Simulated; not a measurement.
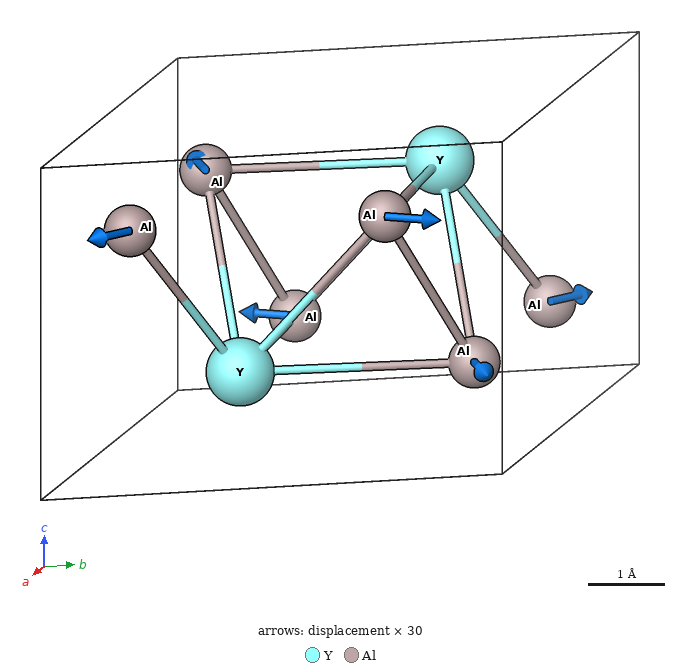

A relaxation of a crystal of YAl$_{3}$ (built on the database_194 type). The starting structure is drawn; blue arrows show the displacements (the part carried along by the change of the cell is left out), magnified 30 times.

The picture is a ball-and-stick view of the cell of the calculation, seen slightly off an axis.

Case: structure listed in a database for this formula (P6_3/mmc, No. 194).

All numbers below come from DFT PBE, scalar-relativistic, plane waves, PAW. (plane-wave cutoff 420 eV; k-point mesh 6 × 6 × 8; occupations gaussian; smearing width 0.1 eV; no spin polarisation; cell and atoms relaxed; force threshold 0.01 eV/Å; at most 80 steps)

Q: Which element moves most?

A: Aluminium: up to 0.026 Å, against 0.000 Å for yttrium.

Q: What did the optimiser do to the structure, and how much energy did it gain?

A: After 2 accepted moves (4 points after the start) the energy has fallen by 32.3 meV per cell of the calculation. The largest force component goes from 0.27 to 0.00065 eV/Å. The pressure goes from 0.13 to 0.01 GPa. The line search rejected the trial step at point 1 of the run, counted from 0. At 1 point the geometry stayed and the basis and grid were re-selected for the new cell (energy shift of 0.2 meV per cell of the calculation at most each time). The largest moves relative to the cell, 0.026 Å, are those of Al atoms. Y stays in place. The drawn cell changes as follows: a = b 6.309 → 6.296 Å (−0.2 %), c 4.558 → 4.596 Å (+0.9 %); the volume changes by +0.4 %. Near-neighbour distances that change, for instance: Al–Al 2.824 → 2.772 Å, Al–Y 3.040 → 3.069 Å, Al–Y 3.160 → 3.155 Å. The space group stays P6_3/mmc (No. 194).

Time and hardware: the PBE cell relaxation behind this (8 atoms in its input) took 49 s (wall time) on one thread of Arm Neoverse V1, with a peak memory of 0.45 GiB. The command was `dft run input.yaml --threads 1 --pin off --max-ram 2560MiB --backend cpu --events-out ev --progress --plain --runs-dir out`. The host was shared with other jobs. The program was a development build.
